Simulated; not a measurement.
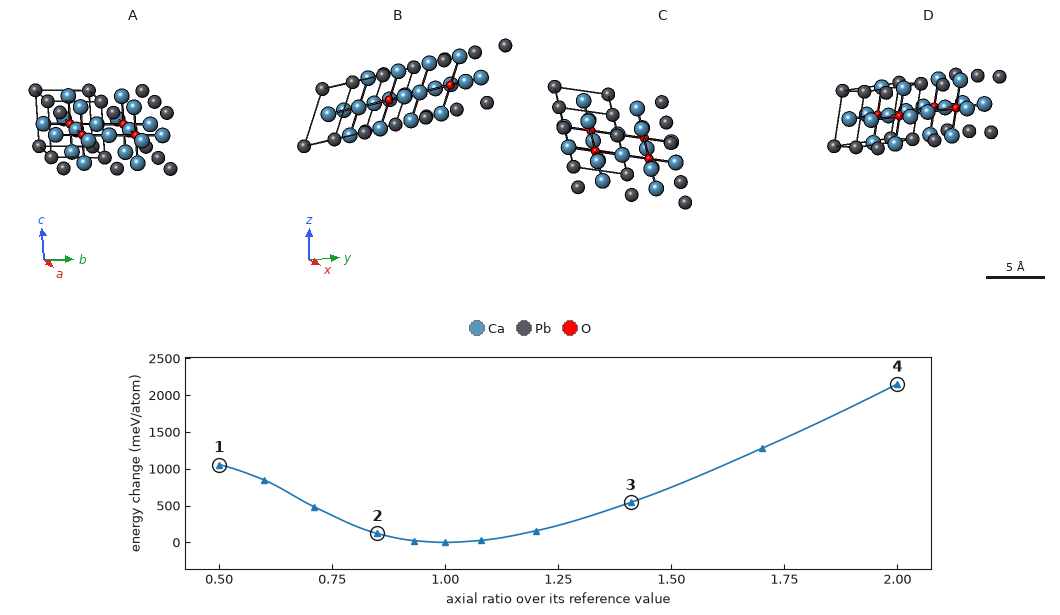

Energy scan for crystalline Ca₃PbO (Pm-3m), in which the ratio of the cell's length along [111] to its lengths across, counted as 1 for the reference, is changed at fixed volume (a trigonal path), with the atoms kept at their fractional coordinates. x, y and z are the Cartesian axes of the input. The frames are shuffled; the numbered points of the plot belong to them. A ball-and-stick model of the cell of the calculation, repeated 2 × 2 × 1 with one cell outlined, seen slightly off an axis.

Level of theory: DFT PBEsol, scalar-relativistic, plane waves, PAW. Set-up: plane-wave cutoff 420 eV; k-point mesh 12 × 12 × 12; occupations gaussian; smearing width 0.15 eV; no spin polarisation. Energies (free energies at the smearing named) are counted from the cell as listed in its source, which wasn't relaxed.

Q: Which frame belongs to which numbered point?

A: Point 1 is frame C (the relative ratio 0.50, 1059 meV/atom); 2 is frame A (the relative ratio 0.85, 121 meV/atom); 3 is frame D (the relative ratio 1.41, 543 meV/atom); 4 is frame B (the relative ratio 2.00, 2153 meV/atom). The lowest computed point lies at the relative ratio 1.00 (0 meV/atom). The end points stand at 1059 meV/atom (0.50) and 2153 meV/atom (2.00). The unrelaxed reference is under a pressure of −1.6 GPa. The distortion takes the space group from Pm-3m to R-3m. At the relative ratio 2.00 the cell of the drawing goes a 4.847 → 5.441 Å, b 4.847 → 5.441 Å, c 4.847 → 5.441 Å, α 90.0° → 60.0°, β 90.0° → 60.0°, γ 90.0° → 60.0°.

Run times: 11 of the runs behind this (PBEsol single point; inputs of 5 atoms) needed 14 to 37 s of wall time each (median 31 s), on one thread of Arm Neoverse V2. Launch command: `dft run input.yaml --threads 1 --pin off --max-ram 2560MiB --backend cpu --events-out ev --progress --plain --runs-dir out`. The hosts were shared, so the times are rough. The program was a development build.
